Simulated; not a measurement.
# Mending a single-point calculation on ZnSe

System: ZnSe (I-4m2, 2 atoms in the cell).
Method of the first run: DFT, PBE, plane waves, PAW, PAW set soft_1.

The structure derives from an entry of the Crystallography Open Database. Text and figures count atoms from 1; the logs count them from 0 in places.

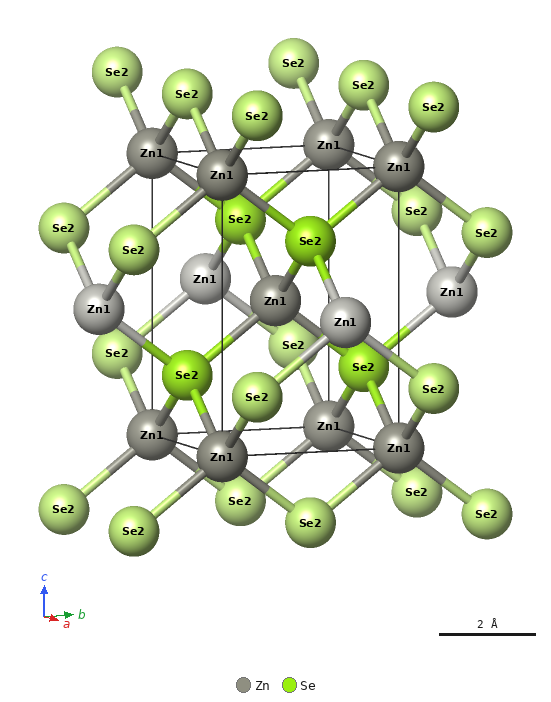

Fig. 1: The structure as given in the input (ball-and-stick view of the cell 2 times as large as that of the calculation, set on its symmetry axes, seen slightly off an axis; neighbours outside the cell are drawn fainter; atoms are numbered from 1 in the order of the input). Near neighbours in the crystal (not all of them lie inside the picture): Zn has 4 Se at 2.48 Å; Se has 4 Zn at 2.48 Å.

The input, the first run:
```yaml
crystal:
  lattice:
    - [0.0, 2.9710091842, 2.8132450715]
    - [2.8132450715, 0.0, 2.8132450715]
    - [2.8132450715, 2.9710091842, 0.0]
  atoms:
    - { symbol: Zn, position: [0.0, 0.0, 0.0] }
    - { symbol: Se, position: [0.75, 0.75, 0.75] }
basis:
  ecutwfc: 520.0
kpoints:
  mp_grid: { grid: [8, 8, 8] }
hamiltonian:
  xc: pbe
  pseudopotentials: { kind: paw, paw: { folder: soft_1 } }
scf:
  occupations: { method: gaussian, width: 0.05 }
  max_iter: 50
output:
  forces: true
  eigenvalues: true
  stress: true
magnetization:
  spin_polarized: [1, 2]
```

Launched with:
```bash
dft run input.yaml --threads 1 --pin off --max-ram 2048MiB --backend cpu --events-out ev --progress --plain --runs-dir out
```

Hardware: 1 thread of Arm Neoverse N1, 98 GiB of memory available, shared host.

Output (the first run):
```
Error: YAML parse error: error: line 24 column 19: expected string scalar
  --> <input>:24:19
   |
22 |   stress: true
23 | magnetization:
24 |   spin_polarized: [1, 2]
   |                   ^ expected string scalar
```

Question: What should be changed in this input?

Answer: A setting was made wrong on purpose: a value of the wrong type (`magnetization.spin_polarized`). The program refused the input: “YAML parse error: error: line 24 column 19: expected string scalar --> <input>:24:19 | 22 | stress: true 23 | magnetization: 24 | spin_polarized: [1, 2] | ^ expected string scalar”

A run of the same system that converges differs from this input as follows (lines with − go, lines with + come):
```diff
-  max_iter: 50
-magnetization:
-  spin_polarized: [1, 2]
```

Output, shortened to warnings, some set-up lines, iterations and results (the second run):
```
Basis set: ecut = 520 eV, 1283 PW (Γ), exchange–correlation on 64×60×64 points (8 copies of the dense FFT grid, shifted against one another)
Symmetry: 8 space group operations
k-points: 59 of 512 (time reversal used)
Initial density: superposition of atomic densities (chi_scale 0.1, normalization cell, long waves kept (reshape's long-wave potential 0.00 eV rms))
[...]
SCF iter   1: F=—  HF=-8789.889542 eV  |F-HF|=—  |Δ(HF+E_count)|=         —  Δρ=6.20e-2  dr2=1.10e0  ethr=3.10e-3  ⟨swp⟩=6.1  Hψ=5857  notcnv=0
SCF iter   2: F=—  HF=-8789.633857 eV  |F-HF|=—  |Δ(HF+E_count)|=   2.56e-1  Δρ=2.40e-2  dr2=1.90e-1  ethr=3.10e-3  ⟨swp⟩=3.0  Hψ=2458  notcnv=0
SCF iter   3: F=—  HF=-8789.546648 eV  |F-HF|=—  |Δ(HF+E_count)|=   8.72e-2  Δρ=1.24e-2  dr2=3.76e-2  ethr=6.78e-4  ⟨swp⟩=2.2  Hψ=2253  notcnv=0
SCF iter   4: F=—  HF=-8789.540651 eV  |F-HF|=—  |Δ(HF+E_count)|=   6.00e-3  Δρ=2.82e-3  dr2=2.19e-3  ethr=1.34e-4  ⟨swp⟩=2.0  Hψ=2242  notcnv=0
SCF iter   5: F=—  HF=-8789.541149 eV  |F-HF|=—  |Δ(HF+E_count)|=   4.98e-4  Δρ=9.77e-4  dr2=3.41e-4  ethr=7.81e-6  ⟨swp⟩=2.0  Hψ=1828  notcnv=0
SCF iter   6: F=—  HF=-8789.541244 eV  |F-HF|=—  |Δ(HF+E_count)|=   9.48e-5  Δρ=7.90e-5  dr2=2.15e-6  ethr=1.22e-6  ⟨swp⟩=2.0  Hψ=1888  notcnv=0
SCF iter   7: F=—  HF=-8789.541242 eV  |F-HF|=—  |Δ(HF+E_count)|=   1.13e-6  Δρ=3.95e-5  dr2=6.68e-7  ethr=7.66e-9  ⟨swp⟩=2.0  Hψ=1888  notcnv=0
SCF iter   8: F=-8789.541242 eV  HF=-8789.541242 eV  |F-HF|=6.81e-8  |Δ(HF+E_count)|=   2.01e-7  Δρ=1.83e-5  dr2=8.35e-8  ethr=3.57e-10  ⟨swp⟩=3.3  Hψ=4925  notcnv=0
SCF 1 converged in 8 iterations: F = -8789.541242 eV  dr2 = 8.35e-8
SCF converged after 8 iterations
Free energy (F): -8789.541242 eV
Harris-Foulkes:  -8789.541242 eV  (|F-HF|=6.81e-8)
Internal energy: -8789.541242 eV  (E = F + TS)
E sigma→0 (E₀):  -8789.541242 eV
Fermi energy:    6.713233 eV
--- Per-component energies (eV) ---
  E_band       = -397.820171
  E_kinetic    = 257.108081
  E_local      = -4887.461865  (includes V_loc(G=0)·N_el)
  E_nonlocal   = 467.328835
  E_hartree    = 2258.126068
  E_xc         = -163.054473
  E_vxc        = -140.755593  (∫ρ·V_xc dr)
  E_paw        = -4028.990085  (= ΣΔE_a)
  E_vpaw       = -610.304833  (= ΣTr[D̂ρ^β])
  E_aug_tail   = 0.000089  (compensation charges beyond the density's cutoff)
  E_ewald      = -2692.597892
  E_smearing   = -0.000000  (= −TS)
  E_closure    = -0.000000  (closes the sum)
  Σ components = -8789.541242   (vs F -8789.541242, Δ=0.00e0)
--- Forces (eV/Å), atoms counted from 1 ---
  atom   1  Zn    -0.00000000     0.00000000     0.00000000
  atom   2  Se     0.00000000     0.00000000    -0.00000000
  max |Σ_I F_I| component: 1.60e-16 eV/Å
--- Stress (GPa, compression-positive) ---
        0.733173       0.000000       0.000000
        0.000000      -1.349046       0.000000
        0.000000       0.000000       0.733173
  P = ⅓ Tr σ = 0.0391 GPa (0.391 kbar)
```

The two runs side by side:

| quantity | the first run | the second run |
| --- | --- | --- |
| outcome | refused | converged |
| free energy per atom (eV) | – | −4394.7706 |
| gap on the mesh (eV) | – | 1.07 |
| pressure (GPa) | – | 0.04 |
| volume per atom (Å³) | – | 23.51 |
| largest force (eV/Å) | – | 0.000 |
| SCF iterations | – | 8 |
| irreducible k-points | – | 59 |
| plane waves at Γ | – | 1283 |
